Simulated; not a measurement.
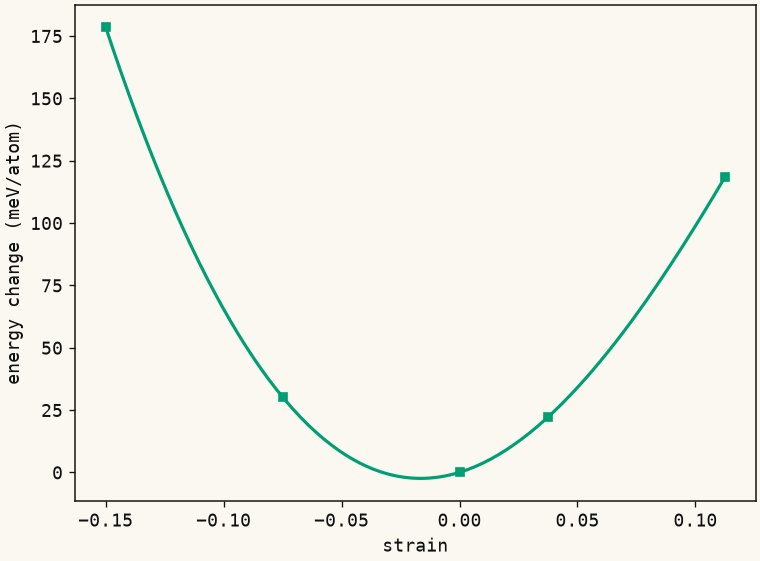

The plot gives the computed energy change against strain for Te, space group R-3m (No. 166).

The given structure:
```xyz
1
Lattice="2.3059 1.3313 1.6910 -2.3059 1.3313 1.6910 0.0000 -2.6626 1.6910" Properties=species:S:1:pos:R:3 pbc="T T T"
Te    0.0000    0.0000    2.5364
```

Computed with an electronic-structure code: homogeneous strain of a crystal along one Voigt pattern with engineering shear, fractional coordinates fixed, by plane-wave density functional theory with PAW datasets, free energies less that of the undisturbed cell, pressure positive in compression; scalar-relativistic. Level: LDA, no spin polarisation.

```csv
setting,value
wave cutoff,420 eV
k mesh,15×15×15
occupations,Gaussian
smearing width,0.15 eV
k shift,"(0, 0, 0) (mesh steps)"
start,as given
strain pattern,"(1, 0, 0, 0, 0, 0) (xx yy zz yz xz xy with engineering shear)"
```

From this curve and the settings, what does the calculation give for the tensile stress summed over the strain pattern and pressure at the same points?

The tensile stress summed over the strain pattern rises from −14.9 GPa at strain −0.1500 to 8.4 GPa at 0.1125, and changes sign near −0.015. The pressure falls from 12.7 GPa at strain −0.1500 to −6.0 GPa at 0.1125, and changes sign near −0.018.

| strain | tensile stress summed over the strain pattern (GPa) | pressure (GPa) |
| --- | --- | --- |
| −0.1500 | −14.9 | 12.7 |
| −0.0750 | −6.0 | 4.3 |
| 0.0000 | 1.5 | −1.4 |
| 0.0375 | 4.4 | −3.3 |
| 0.1125 | 8.4 | −6.0 |

Keep in mind: reference crystal is not relaxed.

Time and hardware: 5 of the runs behind this (LDA single point) needed 7.9 to 20 s of wall time each (median 18 s), on one thread (processor not recorded). The program was a development build.
